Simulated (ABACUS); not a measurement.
## O: 7 runs along one coordinate

System: O (2 atoms in the cell).
Method: Kohn-Sham DFT of a periodic cell, PBE, PseudoDojo NC SR 0.4.1 PBE standard, no spin polarisation (ABACUS 3.10.1).

The 7 runs differ only in the geometry, by an even scaling of the cell at fixed fractional positions. The structure derives from a Materials Project entry.

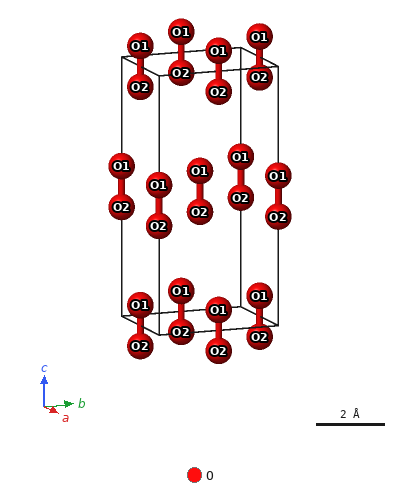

Figure 1. The structure of run 4 (ball-and-stick view of the cell 4 times as large as that of the calculation, set on its symmetry axes, seen slightly off an axis; atoms are numbered from 1 in the order of the input).

## Input file of run 4
```
INPUT_PARAMETERS
suffix              O
calculation         scf
basis_type          pw
pseudo_dir          ./
symmetry            1
dft_functional      pbe
ecutwfc             84
pseudo_rcut         10
nspin               1
nbands              10
ks_solver           dav
smearing_method     fd
smearing_sigma      0.00367493
scf_thr             1e-08
scf_nmax            100
mixing_type         broyden
mixing_beta         0.7
cal_force           1
cal_stress          1
kpar                4
```

## File STRU of run 4
```
ATOMIC_SPECIES
O 15.9990 O.upf

LATTICE_CONSTANT
1.8897261246

LATTICE_VECTORS
0.0000000000 1.8898850000 3.8988370000
1.5017730000 0.0000000000 3.8988370000
1.5017730000 1.8898850000 0.0000000000

ATOMIC_POSITIONS
Direct

O
0.0
2
0.5789020000 0.5789020000 0.4210980000 1 1 1
0.4210980000 0.4210980000 0.5789020000 1 1 1
```

## File KPT of run 4
```
K_POINTS
0
Gamma
12 12 12 0 0 0
```

Command:
```bash
OMP_NUM_THREADS=1 mpirun -np 4 abacus > log
```

Lattice vectors (Å) and fractional positions of run 4:
```
   0.000000    1.889885    3.898837
   1.501773    0.000000    3.898837
   1.501773    1.889885    0.000000
O   0.578902  0.578902  0.421098
O   0.421098  0.421098  0.578902
```

Run 6 differs from it as follows:
```diff
-0.0000000000 1.8898850000 3.8988370000
-1.5017730000 0.0000000000 3.8988370000
-1.5017730000 1.8898850000 0.0000000000
+0.0000000000 1.9147547599 3.9501433705
+1.5215354374 0.0000000000 3.9501433705
+1.5215354374 1.9147547599 0.0000000000
```

## Results, with one run withheld

```csv
run,volume per atom (Å³),"free energy per atom, from the lowest run given (meV)",pressure (GPa)
1,10.402,5.15,4.39
2,10.623,0.83,1.73
3,10.844,0.00,−0.65
4,11.066,2.28,−2.80
5,11.287,7.39,−4.72
6,11.508,?,?
7,11.730,24.91,−8.00
```

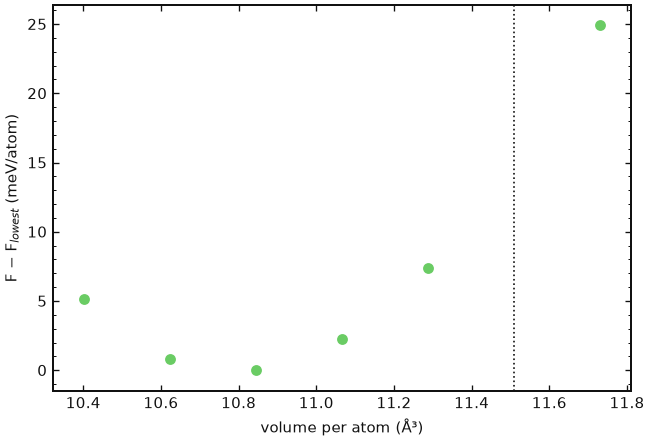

Figure 2. Free energy per atom of the runs given; the dotted line marks run 6.

Estimate the energy of run 6 from the others.

A cubic polynomial in V^(−2/3) (the Birch–Murnaghan form), fitted to the 6 runs given, misses them by at most 0.01 meV per atom. With x = V^(−2/3) − 0.20245 Å⁻², it reads F = 1.0241 − 959.34 x + 2.0371e+05 x² + 1.4007e+05 x³ (meV per atom). At run 6 it gives 14.99 meV per atom, and the run itself gives 15.01. The slope of the fit gives a pressure −dF/dV of −6.36 GPa there, and the run prints −6.45 GPa. The two needn't agree exactly: the fit is approximate, and the printed stress carries an error of its own. The fit has its minimum at 10.790 Å³ per atom, where V d²F/dV² gives 113 GPa. Cell shape and fractional positions are held, so this is the stiffness under even scaling; the relaxed bulk modulus wasn't computed and can be far lower in a crystal of layers, chains or molecules like this one.

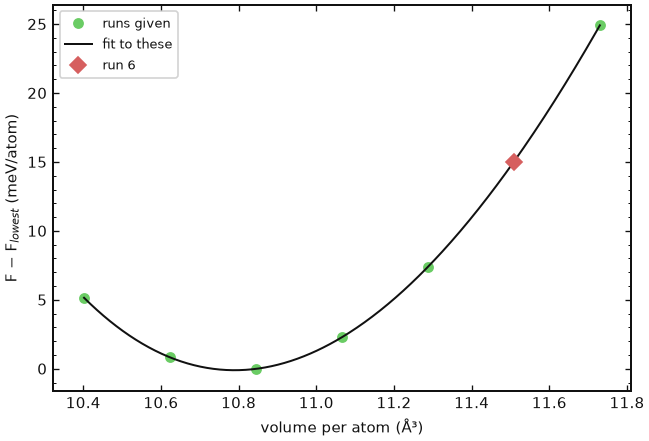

Figure 3. The fit and the withheld run.

## Some lines of the output (run 6)
```
[...]
                          Volume (Bohr^3) = 155.323
                             Volume (A^3) = 23.0164
 E_Fermi        0.1367952953         1.8611954755
 E_Fermi        0.1533159824         2.0859709550
 E_Fermi        0.1561616723         2.1246885525
 E_Fermi        0.1564508119         2.1286224986
 E_Fermi        0.1566157481         2.1308665708
 E_KS(sigma->0) -65.8116202183       -895.4130295803
 E_Fermi        0.1565768304         2.1303370684
 final etot is -895.41755561 eV
 EFERMI = 2.1303370684 eV
 TOTAL-PRESSURE: -64.480824 KBAR
 !FINAL_ETOT_IS -895.4175556144649590 eV
```

Cost: 7 timed runs behind this (PBE equation of state; inputs of 2 atoms) took 12 to 15 s of wall time each (median 12 s), on 4 MPI ranks of Intel Xeon 6975P-C (Granite Rapids). The hosts were shared with other jobs, which can slow a run.
